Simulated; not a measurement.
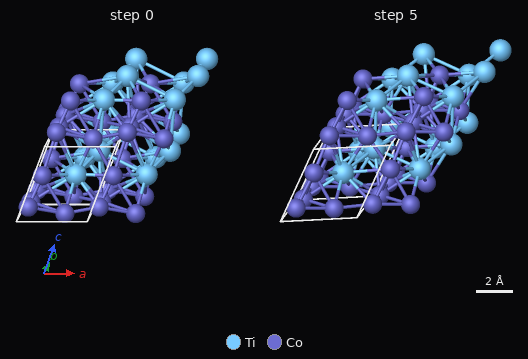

The structure of crystalline TiCo$_{2}$ (set up in P1) before (left) and after (right) a relaxation, at one scale.

The picture is a ball-and-stick view of the cell of the calculation, reduced to other axes, repeated 2 × 2 × 2 with one cell outlined, seen from a free direction. Lengths and directions refer to the drawn axes.

Case: all atoms moved at random, sigma 0.15 Å for each component, cell strained at random, sigma 0.06; relaxed back.

Level of theory: DFT PBEsol, scalar-relativistic, plane waves, PAW. (plane-wave cutoff 420 eV; k-point mesh 10 × 10 × 10; occupations gaussian; smearing width 0.15 eV; no spin polarisation; cell and atoms relaxed; force threshold 0.01 eV/Å; at most 80 steps)

### Describe what moved and what it gained.

The run was cut off at its time limit before it had confirmed the relaxation, so the last structure need not be the relaxed one. The atom that moves furthest relative to the cell is a Ti atom (0.36 Å roughly along [−2 2 −1]). By element the largest moves are Ti 0.36 Å, Co 0.25 Å. The volume changes by −0.3 %, with a 4.173 → 4.581 Å (+9.8 %), b 4.363 → 4.598 Å (+5.4 %), c 4.564 → 4.612 Å (+1.0 %), α 70.1° → 60.6°, β 68.7° → 60.7°, γ 68.7° → 60.8°. Near-neighbour distances that change, for instance: Co–Ti 3.294 → 2.665 Å, Co–Ti 2.188 → 2.766 Å, Co–Ti 3.331 → 2.781 Å, Co–Co 2.792 → 2.326 Å. New bonds form, among them: Co–Co (2.79 → 2.33 Å). The space group stays P1 (No. 1). After 5 geometry steps the energy has fallen by 560 meV per atom. Largest force component: 4.7 eV/Å at the start, 0.0036 eV/Å at the end. Pressure: 23.18 GPa at the start and 0.04 GPa at the end.

Limits of the set-up: an element that often carries a moment was run without spin polarisation.

Time and hardware: the PBEsol cell relaxation behind this (6 atoms in its input) was stopped at its time limit after 17 min of wall time on 2 threads of Arm Neoverse V1, with a peak memory of 1.5 GiB. Command: `dft run input.yaml --threads 2 --pin off --max-ram 5120MiB --backend cpu --events-out ev --progress --plain --runs-dir out`. The host was shared with other jobs. The program was a development build.
